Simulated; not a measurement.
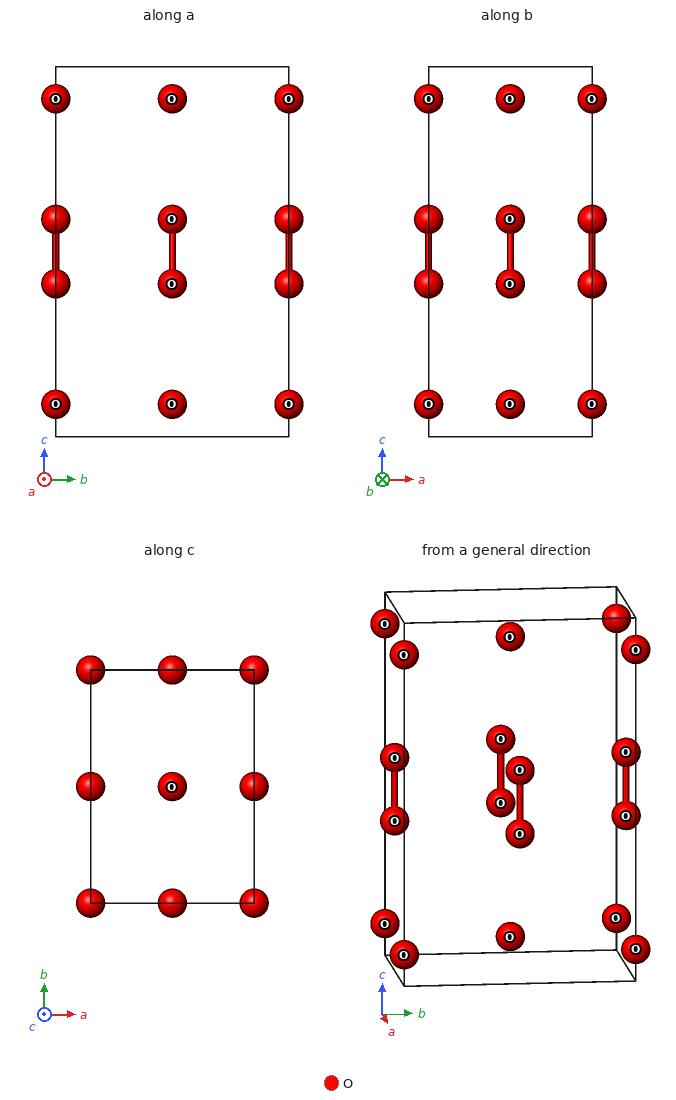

A ball-and-stick rendering, viewed along the a axis, along the b axis, along the c axis and from a general direction. The parallelepiped is the conventional unit cell.

Bond cut-offs: O–O up to 1.53 Å (cut-off distances).

Question: How many atoms belong to the cell?

Answer: 8 (oxygen), counting shared atoms by their share.

Question: What are the crystal system and the lattice centring?

Answer: Face-centred orthorhombic.

Question: Determine the space group.

Answer: Fmmm (No. 69), with O on 8i.

Question: How many neighbours does O have, and of what kind?

Answer: One O.

Question: Describe the connectivity.

Answer: The bonds build separate O2 groups.

The model was built from a structure as deposited in the Crystallography Open Database. Earlier steps of the study may have refined or changed the cell and positions. It was set up as input for a calculation with the program.
